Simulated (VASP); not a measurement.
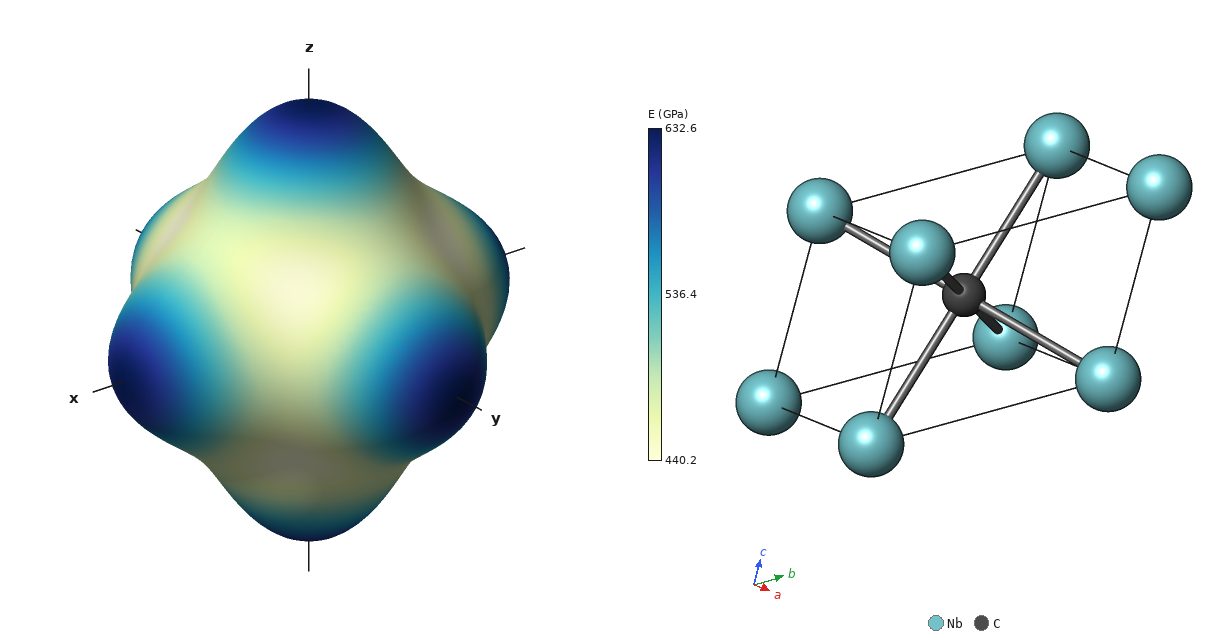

The plot gives the computed Young's modulus as a surface whose radius and colour give its value in each direction for NbC, space group Fm-3m (No. 225). The cell is drawn beside the plot.

The given structure:
```
CELL_PARAMETERS angstrom
0.00000 2.24142 2.24142
2.24142 0.00000 2.24142
2.24142 2.24142 0.00000
ATOMIC_POSITIONS crystal
Nb 0.00000 0.00000 0.00000
C 0.50000 0.50000 0.50000
```

Calculation (VASP 6.6.1): plane-wave DFT, no spin polarisation; elastic constants in Voigt order on the axes of the given cell. Level: PBE.

| setting | value |
| --- | --- |
| k mesh | 16×16×16 |
| occupations | Gaussian |
| smearing width | 0.1 eV |
| potentials | VASP PAW PBE potentials, recommended |
| wave cutoff | 520 eV |

**Between which limits does E lie over all directions?**

Over all directions E runs from 440 to 633 GPa, a ratio of 1.44.

**What is E along the Cartesian axes and along their diagonal?**

E is 633 GPa along x, y and z alike, and 440 GPa along the body diagonal x + y + z.

The PBE single point behind this (2 atoms in its input) took 17 min of wall time on one MPI rank of Intel Xeon Platinum 8488C (Sapphire Rapids). The command was `mpirun -np 1 vasp_std > vasp.out`. The host was shared, so the time is rough.
